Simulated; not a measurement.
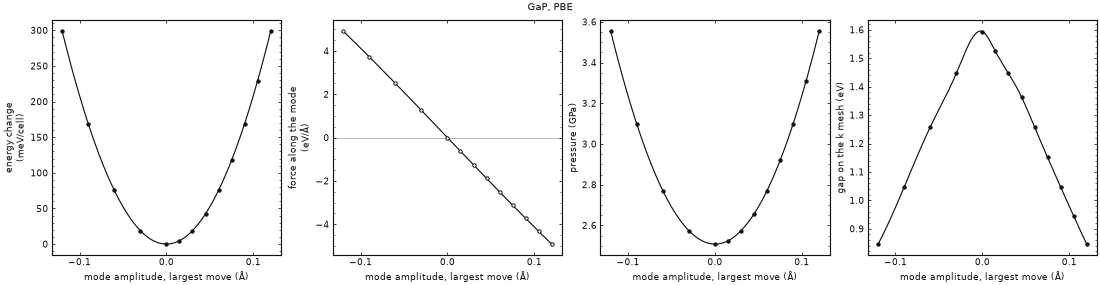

**Figure.** Energy change, force along the mode, pressure and gap on the k mesh against mode amplitude for GaP, space group F-43m (No. 216).

The points at mode amplitude −0.09, −0.03, 0.06 and 0.12 follow from computed ones by symmetry.

The energy rises on both sides of the starting structure, which is therefore a minimum along this path. The energy change is 299.0 meV/cell at mode amplitude −0.120 Å and 299.0 meV/cell at 0.120 Å; the lowest computed point is at mode amplitude 0.000 Å (0.0 meV/cell). The force along the mode falls from 4.92 eV/Å at mode amplitude −0.120 Å to −4.92 eV/Å at 0.120 Å, and changes sign near 0.000 Å. The pressure goes from 3.555 GPa at mode amplitude −0.120 Å to 3.555 GPa at 0.120 Å, not monotonically, with a low of 2.508 GPa at 0.000 Å. The gap on the k mesh stays open and runs from 0.846 eV at mode amplitude −0.120 Å to 0.846 eV at 0.120 Å, with its largest value, 1.594 eV, at 0.000 Å.

Method: a normal mode of the cell frozen into a crystal at growing amplitude, by plane-wave density functional theory with PAW datasets, free energies less that of the undisturbed cell, pressure positive in compression; scalar-relativistic. Level: PBE, no spin polarisation.

```tsv
setting	value
wave cutoff	420 eV
k mesh	8×8×6
occupations	Gaussian
smearing width	0.05 eV
k shift	(0, 0, 0) (mesh steps)
start	as given
```

Starting cell:
```xyz
4
Lattice="0.0000 -2.7252 -2.7252 0.0000 2.7252 -2.7252 5.4505 0.0000 0.0000" Properties=species:S:1:pos:R:3 pbc="T T T"
Ga    2.7252    0.0000   -2.7252
Ga    0.0000    0.0000    0.0000
P     1.3626    1.3626   -1.3626
P     4.0879   -1.3626   -1.3626
```

Displacement pattern for amplitude 1 (x, y, z for each atom, in the order of the cell):
```csv
atom,x,y,z
Ga1,-0.44,0.00,0.00
Ga2,-0.44,0.00,0.00
P3,1.00,0.00,0.00
P4,1.00,0.00,0.00
```

Limits of the calculation: reference crystal is not relaxed.

Timing: 9 of the runs behind this (PBE single point; inputs of 4 atoms) took 2 to 3.2 s of wall time each (median 2.4 s), on 2 threads of AMD EPYC 9R45 (Zen 5). Launch command: `dft run input.yaml --threads 2 --pin off --max-ram 5120MiB --backend cpu --events-out ev --progress --plain --runs-dir out`. The hosts were shared, and the program was a development build.
